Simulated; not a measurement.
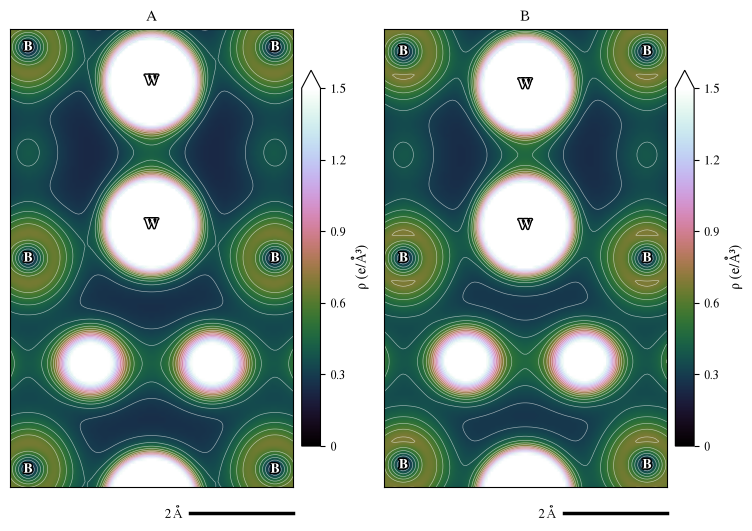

BW2. The valence charge density (pseudo) of two cells that differ in size and shape, on the (110) plane of each (indices in the axes of the calculation cell), at one length scale and on one colour scale; one has 13.4 and the other 13.9 Å³ an atom.

These are results of an electronic-structure code, DFT PBE, scalar-relativistic, plane waves, PAW, not measurements.

Question: Which panel shows the smaller cell, and what does the compression change?

Answer: Panel B is the smaller cell, by 4 % in volume. From the larger cell to the smaller, the shortest W–W contact goes from 2.79 to 2.73 Å, and the density at its midpoint from 0.42 to 0.46 e/Å³; B–W goes from 2.48 to 2.45 Å; the pressure goes from −29 to −21 GPa.

Of two timed runs behind this (PBE single point; inputs of 6 atoms), the shorter needed 21 s of wall time and the longer 22 s, on 4 threads of Arm Neoverse N1. The hosts were shared, so the times are rough. The program was a development build.
